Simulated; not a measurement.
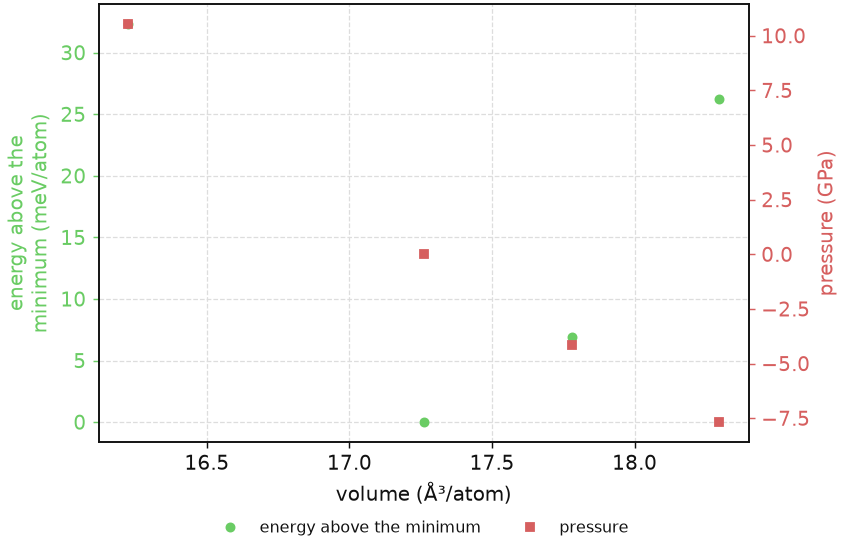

The plot gives the computed energy above the minimum and pressure against volume for HfS, space group P-6m2 (No. 187).

Starting cell:
```
CELL_PARAMETERS angstrom
3.39856 0.00000 0.00000
-1.69928 2.94324 0.00000
0.00000 0.00000 3.45118
ATOMIC_POSITIONS crystal
Hf 0.00000 0.00000 0.00000
S 0.66667 0.33333 0.50000
```

Calculation: third-order Birch-Murnaghan fit to density functional energies at scaled volumes of the given relaxed cell, shape and atoms relaxed at each volume (as far as symmetry leaves them free); energies count from the fitted minimum; plane waves with PAW datasets, Γ-centred k mesh. Level: PBE, no spin polarisation.

| setting | value |
| --- | --- |
| wave cutoff | 420 eV |
| k mesh | 12×12×12 |
| occupations | Gaussian |
| smearing width | 0.1 eV |

The point at volume 16.743 Å³/atom is left out of the plot. What does the calculation give there?

```csv
volume (Å³/atom),energy above the minimum (meV/atom),pressure (GPa)
16.743,7.6,4.85
```

Wall time of the runs with 2 atoms in the input, where recorded: PBE fixed-volume relaxation (4 runs), 33 to 45 s each on one thread of Intel Xeon at 2.7 GHz; PBE cell relaxation, 92 s on one thread of AMD EPYC 7571. This isn't a like-for-like benchmark. The hosts were shared with other jobs. The program was a development build.
